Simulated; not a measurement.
## Density-of-states calculation of YbInCu$_{4}$ (part 1 of 2)

- system: YbInCu$_{4}$ (F-43m, 6 atoms in the cell)
- method: DFT PBE, spin-orbit coupling, plane waves, PAW

The structure derives from an entry of the Crystallography Open Database. Figures and captions count atoms from 1; the log counts them from 0 in places.

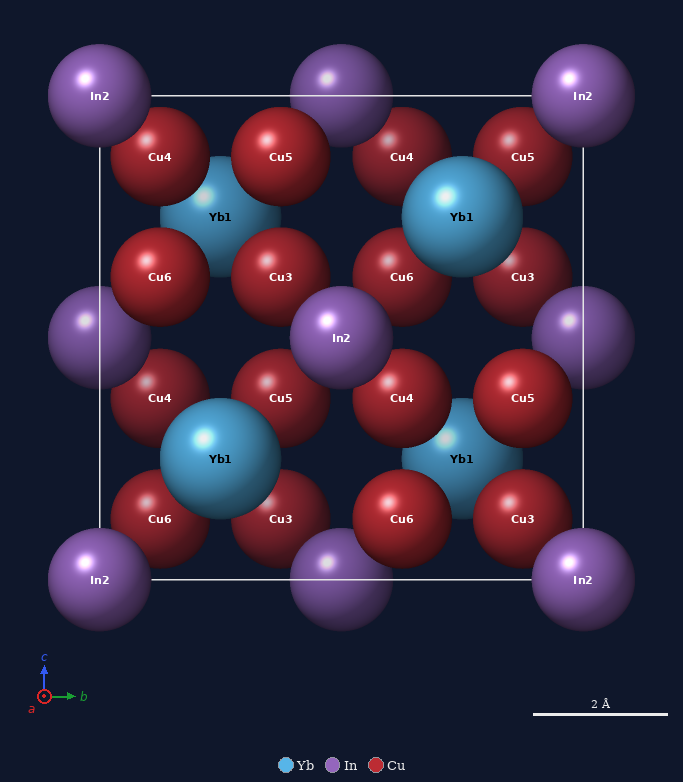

*The input geometry (spheres-only view of the cell 4 times as large as that of the calculation, set on its symmetry axes, along the a axis; atoms are numbered from 1 in the order of the input).*

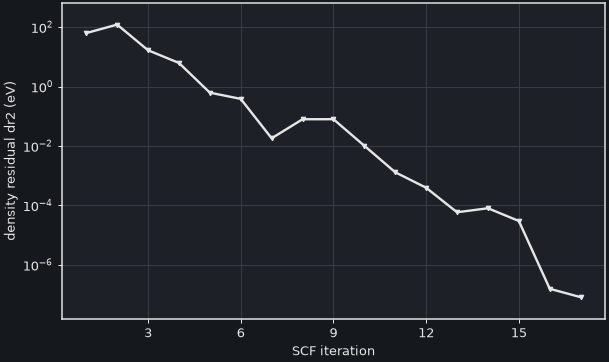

*Convergence of the self-consistent field: density residual dr2 against the SCF iteration.*

The residual comes down, with one marked jump up, by a factor of about 4, at step 8.

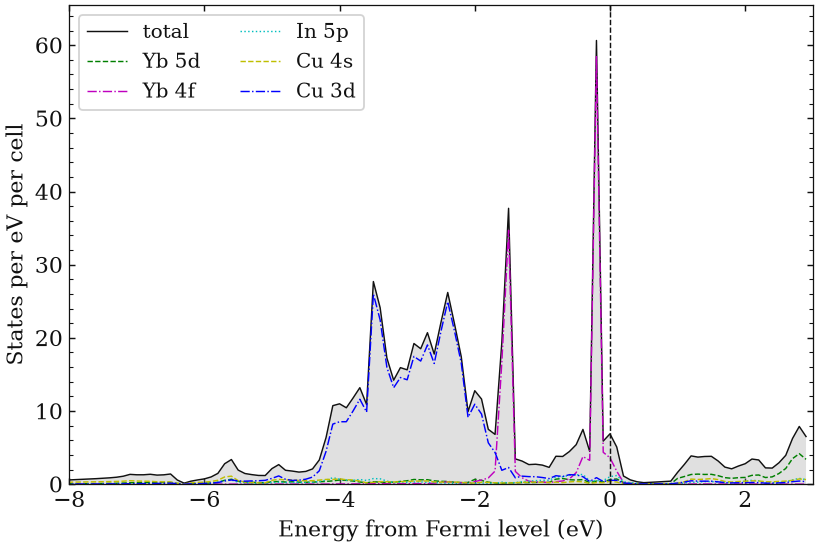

*Density of states (projected on Löwdin-orthogonalised atomic shells), with energies from the Fermi level.*

There are states at the Fermi level: a metal at this level of theory.

The input that produced these results follows, with the program's output.

### Input file
```yaml
crystal:
  lattice:
    - [0.0, 3.6253163293, 3.6253163293]
    - [3.6253163293, 0.0, 3.6253163293]
    - [3.6253163293, 3.6253163293, 0.0]
  atoms:
    - { symbol: Yb, position: [0.25, 0.25, 0.25] }
    - { symbol: In, position: [0.0, 0.0, 0.0] }
    - { symbol: Cu, position: [0.6254425396, 0.6254425396, 0.6254425396] }
    - { symbol: Cu, position: [0.1236723811, 0.6254425396, 0.6254425396] }
    - { symbol: Cu, position: [0.6254425396, 0.6254425396, 0.1236723811] }
    - { symbol: Cu, position: [0.6254425396, 0.1236723811, 0.6254425396] }
basis:
  ecutwfc: 420
  ecutrho_ratio: 4
kpoints:
  mp_grid: { grid: [10, 10, 10] }
hamiltonian:
  xc: pbe
scf:
  occupations: { method: gaussian, width: 0.05 }
output:
  forces: true
  stress: true
  eigenvalues: true
  populations: true
  hubbard: { sites: [{ species: Yb, l: f }] }
  dos: { projected: true, de: 0.02 }
magnetization:
  noncollinear: true
  spin_orbit: true
```

Command:
```bash
dft run input.yaml --threads 2 --pin off --max-ram 5120MiB --backend cpu --events-out ev --progress --plain --runs-dir out
```

### Log
```
Yb: projections on atomic orbitals take those of the free atom [Kr 4d10] 4f14 5s2 5p6 5d0 6s2, of charge +0.00 (hamiltonian.pseudopotentials.projection_atoms); the dataset's partial waves leave at most 1.3e-4 of an orbital's norm unspanned inside its sphere
Engine: dft, x86_64-unknown-linux-gnu
Pseudopotentials: kind: paw_fr
Pseudopotential: Yb, paw_fr, valence charge 24, recommended cutoff 420 eV (normal), Yb.paw#standard-fr
Pseudopotential: In, paw_fr, valence charge 13, recommended cutoff 420 eV (normal), In.paw#standard-fr
Pseudopotential: Cu, paw_fr, valence charge 19, recommended cutoff 420 eV (normal), Cu.paw#standard-fr
Functional definition: PBE
  parameter kappa = 0.804
  parameter beta = 0.06672455060314922
  exchange = pbe_x(kappa = kappa, mu = beta*pi^2/3)
  correlation = pbe_c(beta = beta)
non-collinear run that drives no moment, with spin-orbit: no starting moment large enough to seed its density (crystal.atoms[].spin), no starting occupations that ask for one, no magnetisation constraint and no magnetic field, so the semilocal B_xc is pinned to zero
Crystal: 6 atoms, lattice volume = 95.294 Å³
Basis set: ecut = 420 eV, 1837 PW (Γ), exchange–correlation on 72×72×72 points (8 copies of the dense FFT grid, shifted against one another)
Bands: 136, of which v1, the nominal top of the filled ones, is band 113 counted from 1 (112 counted from 0)
Symmetry: 24 space group operations + 24 with time reversal
Magnetic group: BNS 216.75 (UNI 1577), of the structure as read, at distance tolerance 4.6e-5 Å
k-points: 47 of 1000 (time reversal used)
Projection manifold: j_resolved (fully-relativistic pseudo-atomic orbitals)
Non-local potential: Yb, projectors of the file, l = 0: 3, l = 1: 4, l = 2: 4, l = 3: 6
Non-local potential: In, projectors of the file, l = 0: 2, l = 1: 4, l = 2: 4, l = 3: 4
Non-local potential: Cu, projectors of the file, l = 0: 3, l = 1: 4, l = 2: 6, l = 3: 2
PAW form: soft (Blöchl's): semilocal exchange-correlation on the pseudo side does not see the compensation charge
PAW one-centre angular grid: Yb, 590 points (default); XC on 64 Gauss nodes
PAW one-centre angular grid: In, 590 points (default); XC on 64 Gauss nodes
PAW one-centre angular grid: Cu, 590 points (default); XC on 64 Gauss nodes
Initial density: superposition of atomic densities (chi_scale 0.1, normalization cell, long waves kept (reshape's long-wave potential 0.00 eV rms))
Initial wavefunctions: pseudopotential atomic-orbital guess
Functional: x = pbe(κ = 0.804, μ = 0.2195149727645171), c = pbe(β = 0.06672455060314922)
SCF iter   1: F=—  HF=-45920.933424 eV  |F-HF|=—  |Δ(HF+E_count)|=         —  Δρ=2.98e-1  dr2=6.31e1  dr2_m=0.00e0 (ungated)  ethr=3.10e-3  |M|=0.00e0 ∫|m|=0.00e0 μB  |m|>n=0.0e0 m-floor=0.0e0 τ_xc=0.0e0  β_m=0.30  ⟨swp⟩=6.9  Hψ=32589  notcnv=0  defer=276
preconditioner: auto → Kerker (q_TF=auto, 2.807 Å⁻¹)  [metal: Δε(μ)=0.009 eV  Ē_g=9.627 eV  σ=0.050 eV  W_gap=0.10  n_scr=26 (ndim 8)  ℏωp=33.8 eV  f_vac=0.000  D(μ)=5.03/eV (n_scr^D=58)]
spin=Noncollinear: Kerker preconditioning applied to the charge; magnetization (m_x, m_y, m_z) channels mix plain (no charge-response kernel on spin).
SCF iter   2: F=—  HF=-45919.095088 eV  |F-HF|=—  |Δ(HF+E_count)|=    1.84e0  Δρ=3.66e-1  dr2=1.22e2  dr2_m=0.00e0 (ungated)  ethr=3.10e-3  |M|=0.00e0 ∫|m|=0.00e0 μB  |m|>n=0.0e0 m-floor=0.0e0 τ_xc=0.0e0  β_m=0.17  ⟨swp⟩=3.5  Hψ=16853  notcnv=0  defer=718  recentre
SCF iter   3: F=—  HF=-45917.947742 eV  |F-HF|=—  |Δ(HF+E_count)|=    1.15e0  Δρ=1.40e-1  dr2=1.67e1  dr2_m=0.00e0 (ungated)  ethr=3.10e-3  |M|=0.00e0 ∫|m|=0.00e0 μB  |m|>n=0.0e0 m-floor=0.0e0 τ_xc=0.0e0  β_m=0.19  ⟨swp⟩=3.5  Hψ=16568  notcnv=0  defer=554
SCF iter   4: F=—  HF=-45916.060656 eV  |F-HF|=—  |Δ(HF+E_count)|=    1.89e0  Δρ=8.23e-2  dr2=6.25e0  dr2_m=0.00e0 (ungated)  ethr=3.10e-3  |M|=0.00e0 ∫|m|=0.00e0 μB  |m|>n=0.0e0 m-floor=0.0e0 τ_xc=0.0e0  β_m=0.59  ⟨swp⟩=2.3  Hψ=10311  notcnv=0  defer=760
SCF iter   5: F=—  HF=-45914.358509 eV  |F-HF|=—  |Δ(HF+E_count)|=    1.70e0  Δρ=2.76e-2  dr2=6.25e-1  dr2_m=0.00e0 (ungated)  ethr=3.10e-3  |M|=0.00e0 ∫|m|=0.00e0 μB  |m|>n=0.0e0 m-floor=0.0e0 τ_xc=0.0e0  β_m=0.58  ⟨swp⟩=3.6  Hψ=12406  notcnv=0  defer=779
SCF iter   6: F=—  HF=-45914.295217 eV  |F-HF|=—  |Δ(HF+E_count)|=   6.33e-2  Δρ=2.15e-2  dr2=3.86e-1  dr2_m=0.00e0 (ungated)  ethr=5.53e-4  |M|=0.00e0 ∫|m|=0.00e0 μB  |m|>n=0.0e0 m-floor=0.0e0 τ_xc=0.0e0  β_m=0.79  ⟨swp⟩=2.1  Hψ=12903  notcnv=0  defer=758
SCF iter   7: F=—  HF=-45914.303738 eV  |F-HF|=—  |Δ(HF+E_count)|=   8.52e-3  Δρ=6.14e-3  dr2=1.82e-2  dr2_m=0.00e0 (ungated)  ethr=3.41e-4  |M|=0.00e0 ∫|m|=0.00e0 μB  |m|>n=0.0e0 m-floor=0.0e0 τ_xc=0.0e0  β_m=0.89  ⟨swp⟩=2.0  Hψ=6597  notcnv=0  defer=758
SCF iter   8: F=—  HF=-45914.310309 eV  |F-HF|=—  |Δ(HF+E_count)|=   6.57e-3  Δρ=8.75e-3  dr2=7.96e-2  dr2_m=0.00e0 (ungated)  ethr=1.61e-5  |M|=0.00e0 ∫|m|=0.00e0 μB  |m|>n=0.0e0 m-floor=0.0e0 τ_xc=0.0e0  β_m=0.89  ⟨swp⟩=2.4  Hψ=12610  notcnv=0  defer=756
SCF iter   9: F=—  HF=-45914.310777 eV  |F-HF|=—  |Δ(HF+E_count)|=   4.68e-4  Δρ=8.71e-3  dr2=7.99e-2  dr2_m=0.00e0 (ungated)  ethr=1.61e-5  |M|=0.00e0 ∫|m|=0.00e0 μB  |m|>n=0.0e0 m-floor=0.0e0 τ_xc=0.0e0  β_m=0.45  ⟨swp⟩=1.3  Hψ=5806  notcnv=0  defer=756
SCF iter  10: F=—  HF=-45914.308022 eV  |F-HF|=—  |Δ(HF+E_count)|=   2.75e-3  Δρ=3.05e-3  dr2=1.02e-2  dr2_m=0.00e0 (ungated)  ethr=1.61e-5  |M|=0.00e0 ∫|m|=0.00e0 μB  |m|>n=0.0e0 m-floor=0.0e0 τ_xc=0.0e0  β_m=0.49  ⟨swp⟩=1.4  Hψ=5697  notcnv=0  defer=756
SCF iter  11: F=—  HF=-45914.307507 eV  |F-HF|=—  |Δ(HF+E_count)|=   5.15e-4  Δρ=1.15e-3  dr2=1.31e-3  dr2_m=0.00e0 (ungated)  ethr=9.06e-6  |M|=0.00e0 ∫|m|=0.00e0 μB  |m|>n=0.0e0 m-floor=0.0e0 τ_xc=0.0e0  β_m=0.56  ⟨swp⟩=1.3  Hψ=5799  notcnv=0  defer=756
SCF iter  12: F=—  HF=-45914.307447 eV  |F-HF|=—  |Δ(HF+E_count)|=   6.00e-5  Δρ=6.61e-4  dr2=3.94e-4  dr2_m=0.00e0 (ungated)  ethr=1.16e-6  |M|=0.00e0 ∫|m|=0.00e0 μB  |m|>n=0.0e0 m-floor=0.0e0 τ_xc=0.0e0  β_m=0.56  ⟨swp⟩=2.0  Hψ=10291  notcnv=0  defer=756
SCF iter  13: F=—  HF=-45914.307442 eV  |F-HF|=—  |Δ(HF+E_count)|=   5.10e-6  Δρ=2.66e-4  dr2=5.90e-5  dr2_m=0.00e0 (ungated)  ethr=3.48e-7  |M|=0.00e0 ∫|m|=0.00e0 μB  |m|>n=0.0e0 m-floor=0.0e0 τ_xc=0.0e0  β_m=0.78  ⟨swp⟩=1.2  Hψ=5761  notcnv=0  defer=756
SCF iter  14: F=—  HF=-45914.307358 eV  |F-HF|=—  |Δ(HF+E_count)|=   8.39e-5  Δρ=2.89e-4  dr2=8.06e-5  dr2_m=0.00e0 (ungated)  ethr=5.22e-8  |M|=0.00e0 ∫|m|=0.00e0 μB  |m|>n=0.0e0 m-floor=0.0e0 τ_xc=0.0e0  β_m=0.63  ⟨swp⟩=2.0  Hψ=8895  notcnv=0  defer=756
SCF iter  15: F=—  HF=-45914.307355 eV  |F-HF|=—  |Δ(HF+E_count)|=   2.95e-6  Δρ=1.75e-4  dr2=3.00e-5  dr2_m=0.00e0 (ungated)  ethr=5.22e-8  |M|=0.00e0 ∫|m|=0.00e0 μB  |m|>n=0.0e0 m-floor=0.0e0 τ_xc=0.0e0  β_m=0.81  ⟨swp⟩=1.0  Hψ=5634  notcnv=0  defer=756
SCF iter  16: F=—  HF=-45914.307354 eV  |F-HF|=—  |Δ(HF+E_count)|=   1.13e-6  Δρ=1.32e-5  dr2=1.57e-7  dr2_m=0.00e0 (ungated)  ethr=2.66e-8  |M|=0.00e0 ∫|m|=0.00e0 μB  |m|>n=0.0e0 m-floor=0.0e0 τ_xc=0.0e0  β_m=0.81  ⟨swp⟩=1.2  Hψ=5669  notcnv=0  defer=756
SCF iter  17: F=-45914.307354 eV  HF=-45914.307354 eV  |F-HF|=6.94e-8  |Δ(HF+E_count)|=   1.07e-8  Δρ=9.33e-6  dr2=8.19e-8  dr2_m=0.00e0 (ungated)  ethr=8.85e-11  |M|=0.00e0 ∫|m|=0.00e0 μB  |m|>n=0.0e0 m-floor=0.0e0 τ_xc=0.0e0  ⟨swp⟩=12.5  Hψ=36454  notcnv=0
SCF 1 converged in 17 iterations: F = -45914.307354 eV  dr2 = 8.19e-8
  greatest PAW one-centre occupation: 1.000 electrons in one spin orbital (limit 2), on the Cu atom at site 5 (counted from 0), in its partial waves of l = 0
SCF converged after 17 iterations
Magnetization: |M| = 0.0000 μB,  M = (+0.0000, +0.0000, +0.0000) μB
Absolute magnetization: 0.0000 μB (∫|m|)
  site 0: m = (+0.0000, +0.0000, +0.0000) μB, |m| = 0.0000 μB  (R = 1.24 Å)
  site 1: m = (+0.0000, +0.0000, +0.0000) μB, |m| = 0.0000 μB  (R = 1.24 Å)
  site 2: m = (+0.0000, +0.0000, +0.0000) μB, |m| = 0.0000 μB  (R = 1.05 Å)
  site 3: m = (+0.0000, +0.0000, +0.0000) μB, |m| = 0.0000 μB  (R = 1.05 Å)
  site 4: m = (+0.0000, +0.0000, +0.0000) μB, |m| = 0.0000 μB  (R = 1.05 Å)
  site 5: m = (+0.0000, +0.0000, +0.0000) μB, |m| = 0.0000 μB  (R = 1.05 Å)
Free energy (F): -45914.307354 eV
Harris-Foulkes:  -45914.307354 eV  (|F-HF|=6.94e-8)
Internal energy: -45914.300366 eV  (E = F + TS)
E sigma→0 (E₀):  -45914.303860 eV
Entropy (-TS):   -0.006988 eV (-1.165 meV/atom)
Fermi energy:    15.345869 eV
--- Per-component energies (eV) ---
  E_band       = -1403.906089
  E_kinetic    = 1806.079526
  E_local      = -24361.049706  (includes V_loc(G=0)·N_el)
  E_nonlocal   = 2455.415585
  E_hartree    = 10722.632139
  E_xc         = -740.813875
  E_vxc        = -770.203484  (∫ρ·V_xc dr)
  E_paw        = -18169.741275  (= ΣΔE_a)
  E_vpaw       = -1979.432088  (= ΣTr[D̂ρ^β])
  E_aug_tail   = 0.001135  (compensation charges beyond the density's cutoff)
  E_ewald      = -17626.823896
  E_smearing   = -0.006988  (= −TS)
  E_closure    = -0.000000  (closes the sum)
  Σ components = -45914.307354   (vs F -45914.307354, Δ=0.00e0)
```

Run time: a run of the PBE single point with spin-orbit coupling behind this (6 atoms in its input) took 1.9 min of wall time on 2 threads of Intel Xeon 6975P-C (Granite Rapids), with a peak memory of 1.6 GiB. The host was shared, so the time is rough. The program was a development build.
